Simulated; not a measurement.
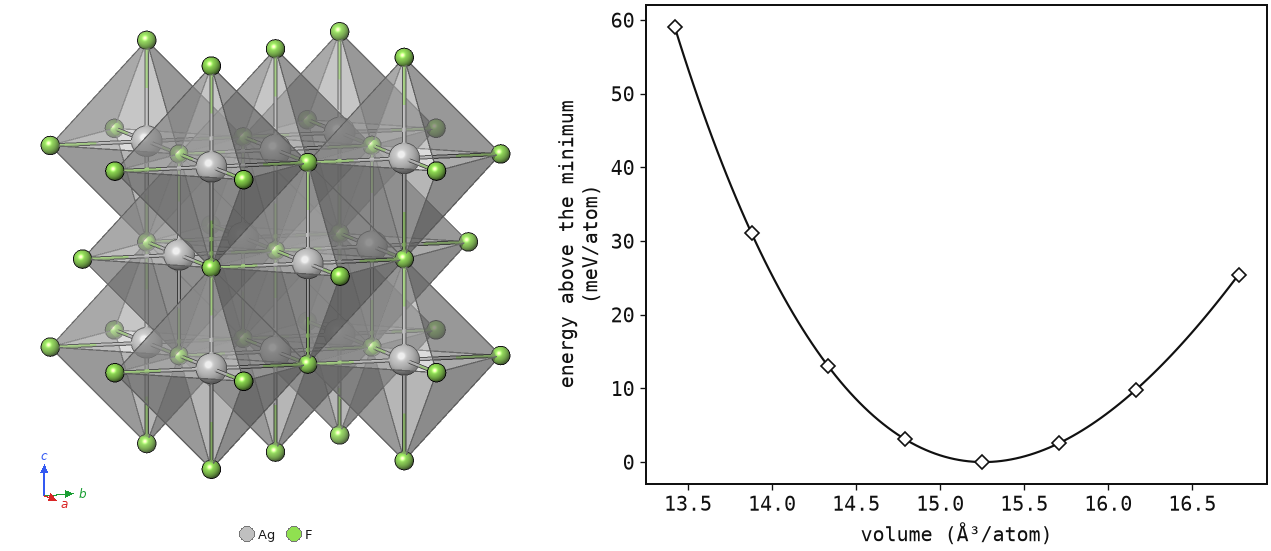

The plot gives the computed energy above the minimum against volume for AgF, space group Fm-3m (No. 225). The conventional cell is drawn beside the plot.

Structure:
```cif
data_structure
_symmetry_space_group_name_H-M 'P 1'
_symmetry_Int_Tables_number 1
_cell_length_a 3.5070
_cell_length_b 3.5070
_cell_length_c 3.5070
_cell_angle_alpha 60.000
_cell_angle_beta 60.000
_cell_angle_gamma 60.000
_cell_volume 30.50
loop_
_atom_site_label
_atom_site_type_symbol
_atom_site_fract_x
_atom_site_fract_y
_atom_site_fract_z
_atom_site_occupancy
Ag1 Ag 0.00000 0.00000 0.00000 1
F1 F 0.50000 0.50000 0.50000 1
```

Calculation: third-order Birch-Murnaghan fit to density functional energies at scaled volumes of the given relaxed cell, shape and atoms relaxed at each volume (as far as symmetry leaves them free); energies count from the fitted minimum; plane waves with PAW datasets, Γ-centred k mesh. Level: PBE with D3(BJ), no spin polarisation.

```
       setting     value
   wave cutoff    420 eV
        k mesh  14×14×14
   occupations  Gaussian
smearing width    0.1 eV
```

From this curve and the settings, what does the calculation give for the pressure at the same points?

The pressure falls from 11.78 GPa at volume 13.420 Å³/atom to −4.86 GPa at 16.775 Å³/atom, and changes sign near 15.25 Å³/atom.

```json
{"volume (Å³/atom)": "13.420", "pressure (GPa)": "11.78"}
{"volume (Å³/atom)": "13.878", "pressure (GPa)": "7.95"}
{"volume (Å³/atom)": "14.335", "pressure (GPa)": "4.79"}
{"volume (Å³/atom)": "14.793", "pressure (GPa)": "2.18"}
{"volume (Å³/atom)": "15.250", "pressure (GPa)": "0.01"}
{"volume (Å³/atom)": "15.708", "pressure (GPa)": "-1.79"}
{"volume (Å³/atom)": "16.165", "pressure (GPa)": "-3.28"}
{"volume (Å³/atom)": "16.775", "pressure (GPa)": "-4.86"}
```

Caveats: no spin polarisation, a magnetic state may lie lower.

Wall time of the runs with 2 atoms in the input, where recorded: PBE+D3(BJ) single point (7 runs), 1.8 to 2.6 s each; PBE+D3(BJ) cell relaxation, 11 s. They ran on one thread of Arm Neoverse V2. Launch command: `dft run input.yaml --threads 1 --pin off --max-ram 2560MiB --backend cpu --events-out ev --progress --plain --runs-dir out`. Each time covers all that its run computed. The hosts were shared, and the program was a development build.
